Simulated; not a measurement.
AlCu$_{3}$

Input file:

```
crystal:
  lattice:
    - [0.0, 2.8241572048, 3.1314489214]
    - [2.8241572048, 0.0, 3.1314489214]
    - [2.8241572048, 2.8241572048, 0.0]
  atoms:
    - { symbol: Al, position: [-0.0280189785, 0.0280189785, -0.0280189785] }
    - { symbol: Cu, position: [0.4984263841, 0.5015736159, 0.4984263841] }
    - { symbol: Cu, position: [0.2567352165, 0.2432647835, 0.2567352165] }
    - { symbol: Cu, position: [0.7567352165, 0.7432647835, 0.7567352165] }
basis:
  ecutwfc: 520.0
kpoints:
  mp_grid: { grid: [12, 12, 12] }
hamiltonian:
  xc: pbe
  pseudopotentials: { kind: paw, paw: { folder: soft_1 } }
scf:
  occupations: { method: gaussian, width: 0.15 }
output:
  forces: true
  stress: true
  eigenvalues: true
  write_density: true
  write_potential: true
  elf: true
  volumetric_format: npy
```

Run with:

```sh
dft run input.yaml --threads 2 --pin off --max-ram 4096MiB --backend cpu --events-out ev --progress --plain --runs-dir out
```

Below, planes, directions and counts refer to the conventional cell (a = 5.65 Å, b = 6.26 Å, c = 5.65 Å, α = 90.00°, β = 90.00°, γ = 90.00°).

Space group Fmm2; a point of a scan over the structure, not its minimum; a structure from a database of computed crystals, not necessarily the ambient phase; changed on purpose from its base cell (mode 11 frozen in at -0.164 Å, strain +e along z and -e/2 along x and y +0.0700); not relaxed (largest force 1.2 eV/Å); computed without spin polarisation; PAW files of the earlier set (soft_1).

All numbers below come from an electronic-structure code, DFT PBE, scalar-relativistic, plane waves, PAW.

What can the converged valence pseudo-density and electron localisation function tell about the bonding?

Al–Cu (2.43 Å): ρ is about 0.32 e/Å³ halfway; the ELF is about 0.40 at the midpoint.
Cu–Cu (2.51 Å): ρ at the midpoint is about 0.29 e/Å³; the ELF is about 0.25 at the midpoint (no localised pair shows between them).
Cu–Cu (2.56 Å): ρ at the midpoint is about 0.27 e/Å³; the ELF is about 0.25 at the midpoint; no shared electron pair shows on this line.
Al–Cu (2.65 Å): ρ is about 0.23 e/Å³ halfway; the ELF is about 0.40 at the midpoint.

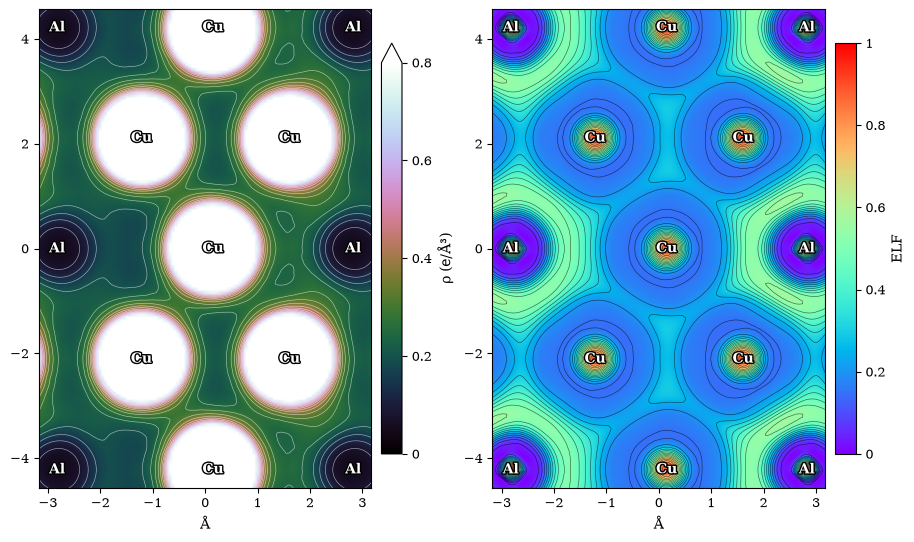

Computed valence pseudo-density and electron localisation function on the (11̄0) plane of the conventional cell, in this order. 

The density is the valence pseudo-density of a PAW calculation; it isn't the true density close to the nuclei.

Timing: the PBE single point behind this (4 atoms in its input) took 1.7 min on 2 threads of Arm Neoverse N1, with a peak memory of 0.69 GiB. The host was shared, so the time is rough. The program was a development build.
